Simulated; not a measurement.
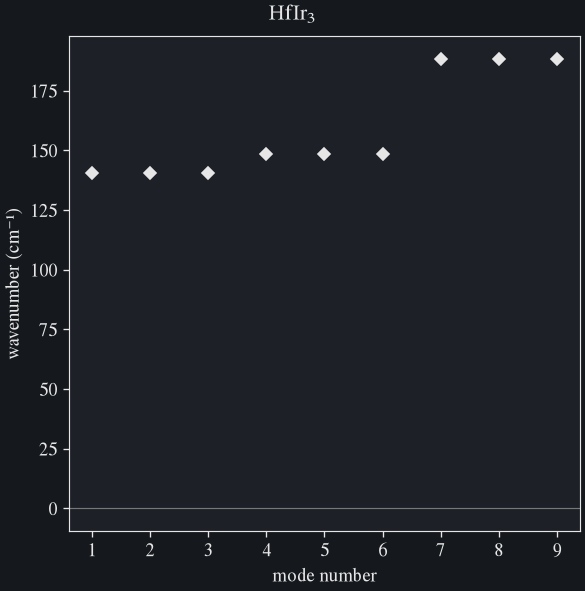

The picture above shows the zone-centre optical phonon frequencies (the three acoustic modes are left out) for HfIr₃, space group Pm-3m (No. 221).

Starting cell:
```
Hf Ir
1.0
     3.89899    0.00000    0.00000
     0.00000    3.89899    0.00000
     0.00000    0.00000    3.89899
Hf Ir
1 3
Direct
  0.00000 0.00000 0.00000
  0.00000 0.50000 0.50000
  0.50000 0.00000 0.50000
  0.50000 0.50000 0.00000
```

Method: harmonic phonon frequencies at the zone centre with atoms at rest in the given cell, without the long-range term of polar modes, the three translations left out, imaginary frequencies are negative; plane waves with PAW datasets, Γ-centred k mesh. Level: PBEsol, no spin polarisation.

- wave cutoff: 420 eV
- k mesh: 12×12×12
- occupations: Fermi–Dirac
- smearing width: 0.15 eV
- volume relative to the relaxed cell: 0.98
- phonon method: linear response

This calculation gives: highest mode 188.5 cm⁻¹ and lowest optical mode 140.7 cm⁻¹.

Now the cell is expanded by 4.1 % in volume, to 15.42 Å³/atom. What happens?

The highest mode falls from 188.5 to 169.2 cm⁻¹ (−10 %) and the lowest optical mode falls from 140.7 to 126.9 cm⁻¹ (−10 %). The shift of the highest mode amounts to a Grüneisen parameter of 2.70.

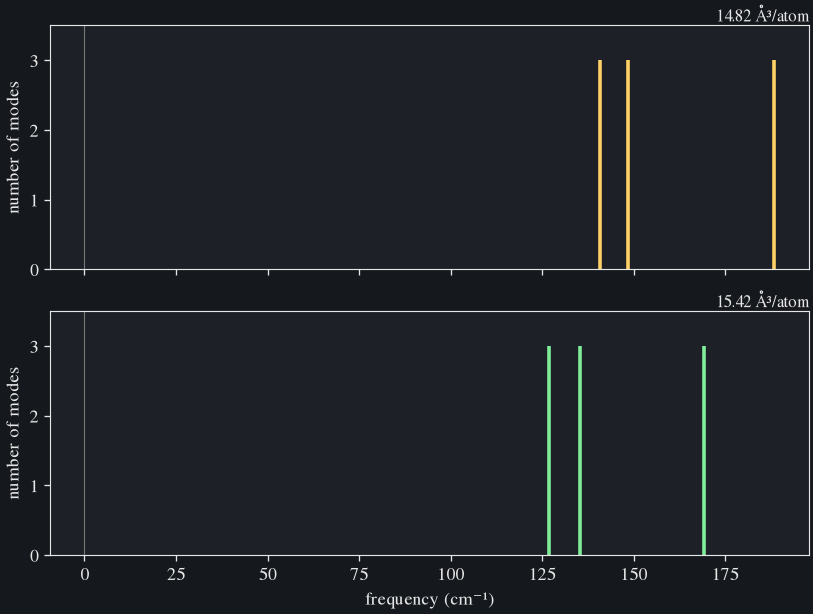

The two results together.

For both, limits of the calculation: metal sensitive to the k mesh.

Time and hardware: two timed runs behind this (PBEsol phonon) took 15 min of wall time each, on one thread of Arm Neoverse V1. Launch command: `dft run input.yaml --threads 1 --pin off --max-ram 3072MiB --backend cpu --events-out ev --progress --plain --runs-dir out`. The hosts were shared with other jobs. The program was a development build.
